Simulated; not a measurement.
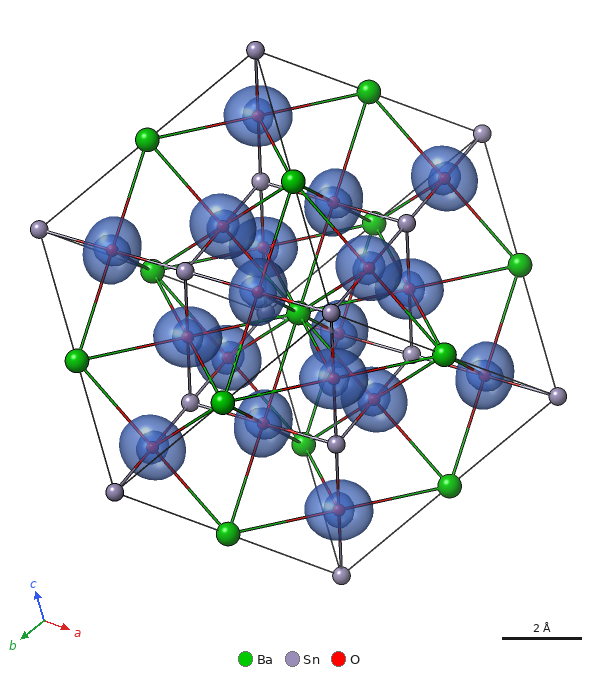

Figure. BaSnO3. Isosurface of the electron localisation function at 0.75 (blue), seen at an oblique angle. Only the valence region is drawn (cores and ρ < 0.01 e/Å³ removed). Sticks mark near contacts.

Space group Pm-3m; a structure from a database of computed crystals, not necessarily the ambient phase.

Computed with DFT PBE, scalar-relativistic, plane waves, PAW.

In a PAW calculation such maps are meaningful between the atoms, not at the nuclei.

Input file:

```
crystal:
  lattice:
    - [-4.1757731368, 4.1757731368, 4.1757731368]
    - [4.1757731368, -4.1757731368, 4.1757731368]
    - [4.1757731368, 4.1757731368, -4.1757731368]
  atoms:
    - { symbol: Ba, position: [0.5, 0.5, 0.5] }
    - { symbol: Ba, position: [0.0, 0.0, 0.5] }
    - { symbol: Ba, position: [0.0, 0.5, 0.0] }
    - { symbol: Ba, position: [0.5, 0.0, 0.0] }
    - { symbol: Sn, position: [0.0, 0.0, 0.0] }
    - { symbol: Sn, position: [0.5, 0.5, 0.0] }
    - { symbol: Sn, position: [0.5, 0.0, 0.5] }
    - { symbol: Sn, position: [0.0, 0.5, 0.5] }
    - { symbol: O, position: [0.25, 0.0, 0.25] }
    - { symbol: O, position: [0.75, 0.5, 0.25] }
    - { symbol: O, position: [0.75, 0.0, 0.75] }
    - { symbol: O, position: [0.25, 0.5, 0.75] }
    - { symbol: O, position: [0.25, 0.25, 0.0] }
    - { symbol: O, position: [0.75, 0.75, 0.0] }
    - { symbol: O, position: [0.75, 0.25, 0.5] }
    - { symbol: O, position: [0.25, 0.75, 0.5] }
    - { symbol: O, position: [0.0, 0.25, 0.25] }
    - { symbol: O, position: [0.5, 0.75, 0.25] }
    - { symbol: O, position: [0.5, 0.25, 0.75] }
    - { symbol: O, position: [0.0, 0.75, 0.75] }
basis:
  ecutwfc: 420
  xc_grid: 2
kpoints:
  mp_grid: { grid: [3, 3, 3], shift: [0.0, 0.0, 0.0] }
hamiltonian:
  xc: pbe
scf:
  occupations: { method: gaussian, width: 0.02 }
output:
  forces: true
  stress: true
  eigenvalues: true
  write_density: true
  write_potential: true
  elf: true
  volumetric_format: npy
```

Command:

```sh
dft run input.yaml --threads 8 --pin off --max-ram 14336MiB --backend cpu --events-out ev --progress --plain --runs-dir out
```

Where are the electrons localised?

At this value the surface marks out twelve regions wrapped around O (the valence shell of each), counted in one cell of 20 atoms. Regions shared between cells count once.

Values along the shortest contacts:
Sn–O (2.09 Å): the ELF peaks at about 0.80 in the valence shell of O, 0.6 Å from its nucleus, and is about 0.25 at the midpoint; no localised pair shows between them. Ba–O (2.95 Å): the ELF is about 0.10 at the midpoint (a largely ionic contact).

Does the calculation make it a metal, or give it a gap?

It is gapped, with a Kohn–Sham gap of 0.49 eV on the k-point mesh, an upper bound to the gap of this method.

Timing: the PBE single point behind this (20 atoms in its input) took 3.7 s of wall time on 8 threads of Arm Neoverse N1, with a peak memory of 0.95 GiB. The host was shared with other jobs. The program was a development build.
